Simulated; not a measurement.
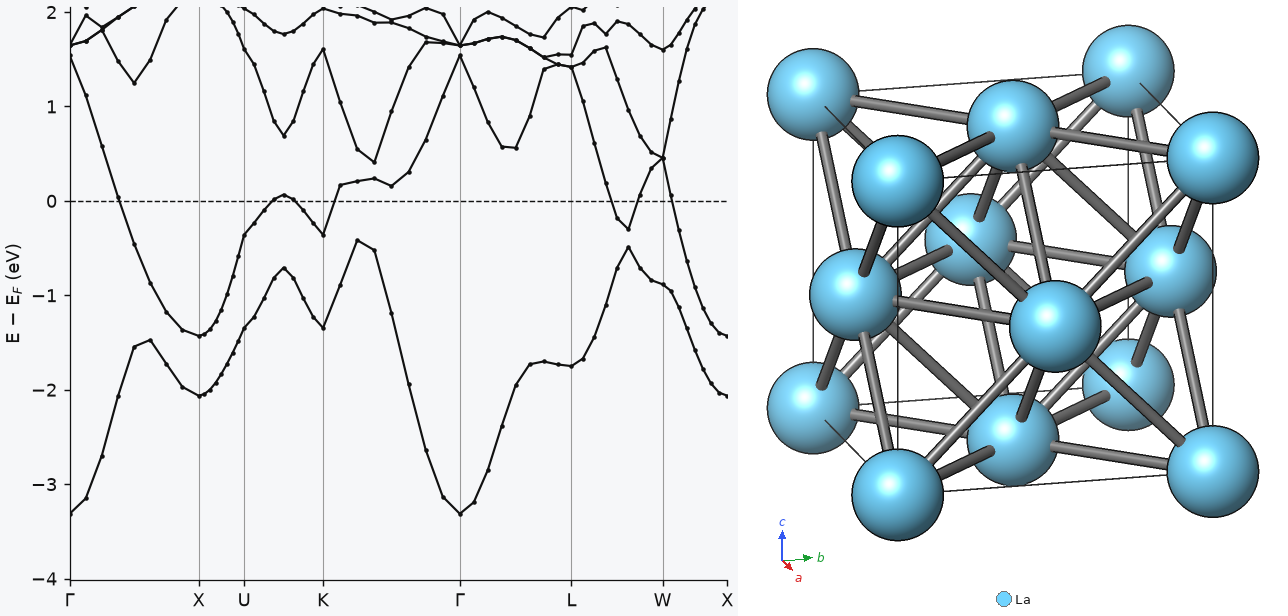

Write a caption that states what the plot shows.

Band structure of La, space group Fm-3m (No. 225), 1 atom in the cell, beside the structure. Level of theory: DFT, r2SCAN, all-electron LAPW, scalar-relativistic, no spin polarisation, 13×13×13 k mesh, Fermi-Dirac smearing of 0.08 eV. Energies are counted from the Fermi level. The path runs straight from each named point to the next.

A metal: 1 band crosses the Fermi level along this path. Bands cross the Fermi level on Γ–X, U–K, K–Γ, L–W and W–X, and not on X–U and Γ–L. At W the nearest levels lie 0.88 eV below and 0.46 eV above the Fermi level.

Cost: the run behind this needed 13 s (wall time) on one thread (processor not recorded). The program was a development build.
